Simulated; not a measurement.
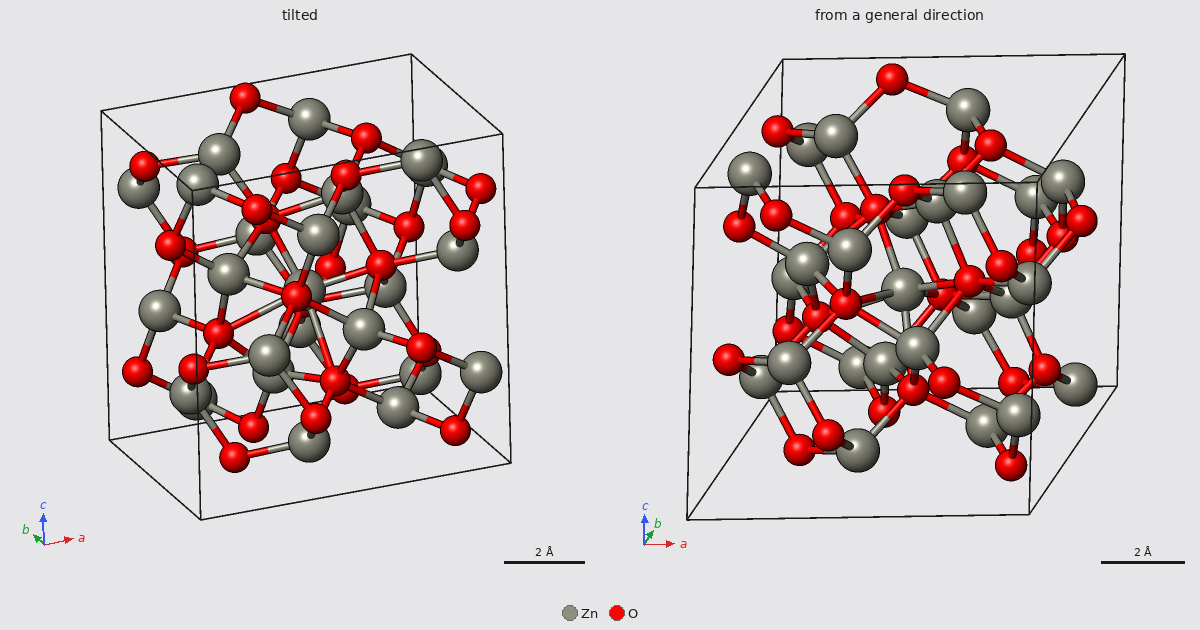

Shown here is a ball-and-stick view of the crystal, taken slightly off an axis and from a general direction. The parallelepiped is the supercell. The host is ZnO, in a cell of 48 sites, and the cell is neutral.

What defect is present?

An interstitial zinc atom. It is bonded to six O in a distorted octahedral arrangement at about 2.0 to 2.4 Å. Not all metal-metal contacts are counted.

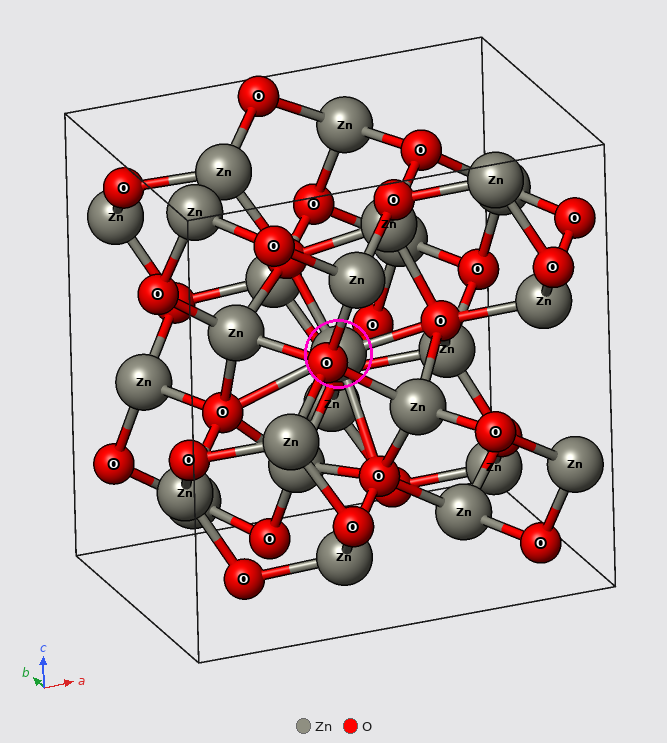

The same cell with a ring at the defect's site.

The atoms were relaxed in the host's cell with DFT PBE, scalar-relativistic, plane waves, PAW.

Run time: the PBE relaxation behind this (49 atoms in its input) took 2.6 min on 4 threads of Arm Neoverse V1, with a peak memory of 1.8 GiB. The machine was shared with other jobs. The program was a development build.
